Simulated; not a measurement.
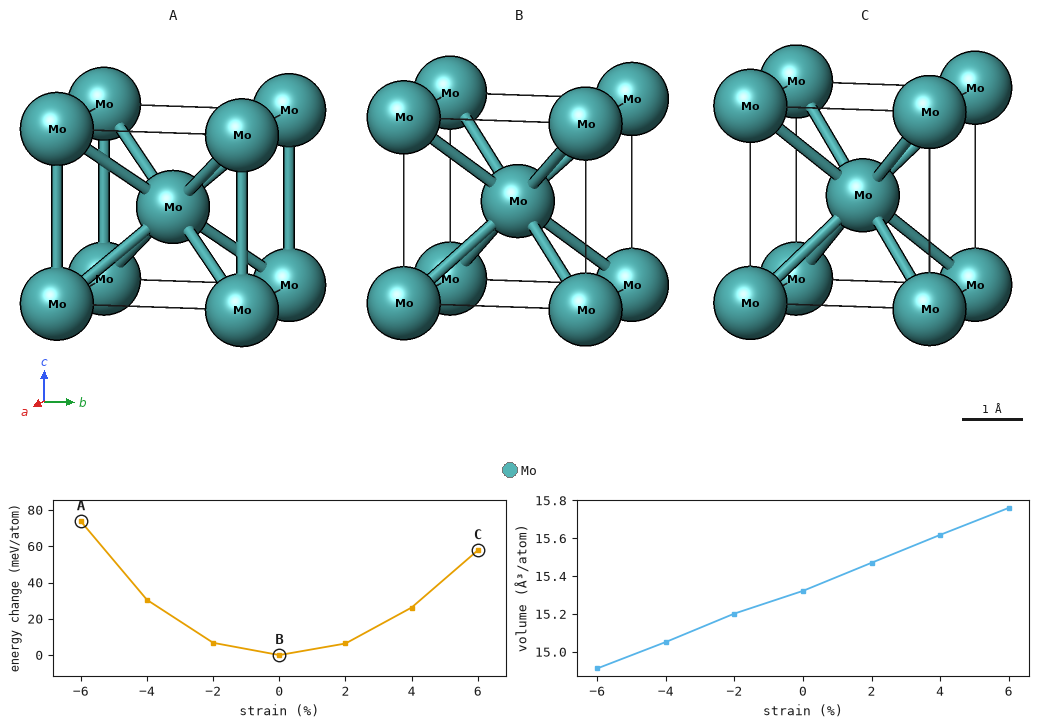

Members of a series of calculations on a crystal of Mo (set up in Im-3m), marked on the first curve. The picture is a ball-and-stick view of the cell of the calculation, seen slightly off an axis.

All numbers below come from DFT PBEsol, scalar-relativistic, plane waves, PAW. Set-up: plane-wave cutoff 420 eV; k-point mesh 14 × 14 × 14; occupations gaussian; smearing width 0.1 eV; no spin polarisation.

Q: Describe the series.

A: Uniaxial strain along c; a, b and atoms relaxed. A (strain −6.0 %): energy change 73.8 meV/atom, volume 14.91 Å³ per atom. B (strain 0.0 %): energy change 0.0 meV/atom, volume 15.32 Å³ per atom. C (strain 6.0 %): energy change 57.8 meV/atom, volume 15.76 Å³ per atom. The rest compares A with C. The volume changes by +5.7 %, with a = b 3.184 → 3.083 Å (−3.2 %), c 2.942 → 3.317 Å (+12.8 %). Some distances before and after: Mo–Mo 2.942 → 3.317 Å, Mo–Mo 2.689 → 2.739 Å.

Wall-clock times with 2 atoms in the input, where recorded: PBEsol single point, 5.4 s; PBEsol cell relaxation (6 runs), 32 to 70 s each. They ran on one thread (processor not recorded). Each time covers all that its run computed. The program was a development build.
